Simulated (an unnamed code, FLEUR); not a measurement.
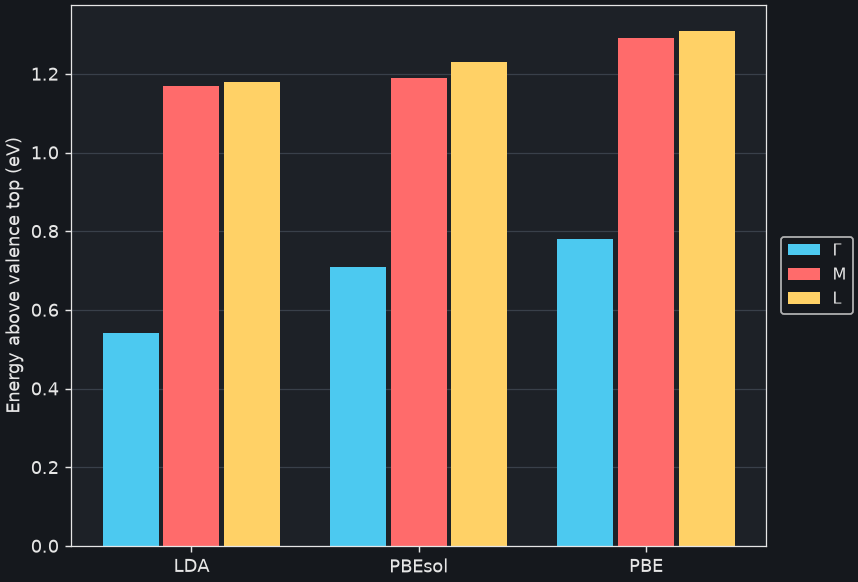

Lowest conduction level at each named k point, counted from the valence-band top at Γ, by several methods on one cell of wurtzite GaAs, space group P6_3mc (No. 186), 4 atoms in the cell, volume scaled by a factor 0.96; a = 3.940 Å, c = 6.497 Å (hexagonal axes). All runs are without spin-orbit coupling and carry no moments. The cell is at 6 GPa in PBE.

| method | program | Γ (eV) | M (eV) | L (eV) |
| --- | --- | --- | --- | --- |
| LDA | unnamed-code LAPW | 0.54 | 1.17 | 1.18 |
| PBEsol | unnamed-code LAPW | 0.71 | 1.19 | 1.23 |
| PBE | unnamed-code LAPW | 0.78 | 1.29 | 1.31 |

Question: What does SCAN give? It was run as: SCAN, all-electron, 8×8×4 k mesh, Fermi-Dirac smearing of 0.05 eV (FLEUR MaX-R8.1 (later development tree)).

Answer: A meta-GGA of this kind opens the gap over the LDA and GGA values shown, the highest of which is 0.78 eV (PBE) at Γ. SCAN gives 1.05 eV at Γ, 1.49 eV at M and 1.51 eV at L, which is +0.27 eV from PBE at Γ.

Question: How do the methods rank at Γ?

Answer: From low to high: LDA 0.54, PBEsol 0.71, PBE 0.78, SCAN 1.05 eV.

Question: Do the methods agree on which of these conduction levels is lowest?

Answer: Yes: all put it at Γ.

Settings. LDA: all-electron LAPW, 8×8×4 k mesh, Fermi-Dirac smearing of 0.05 eV (unnamed code). PBEsol: all-electron LAPW, 8×8×4 k mesh, Fermi-Dirac smearing of 0.05 eV (unnamed code). PBE: all-electron LAPW, 8×8×4 k mesh, Fermi-Dirac smearing of 0.05 eV (unnamed code).

These are four of the 6 methods that were run on this cell. The runs come from different programs, which adds differences of its own. Spin-orbit coupling is left out, which matters for As. LDA, GGA and most meta-GGA functionals understate gaps. The usual form of GaAs is zincblende. SCAN: the meta-GGA is that of a development version, with a GGA for the radial functions and cores and without core tails.

Wall time of the runs with 4 atoms in the input: LDA single point in the unnamed code, 29 s on 2 threads; PBE single point in the unnamed code, 42 s on 2 threads; PBEsol single point in the unnamed code, 57 s on 2 threads. They ran on various AMD EPYC, Arm Neoverse and Intel Xeon processors. The times give a sense of scale, and aren't a controlled comparison. The hosts were shared with other jobs. The unnamed code was a development build.
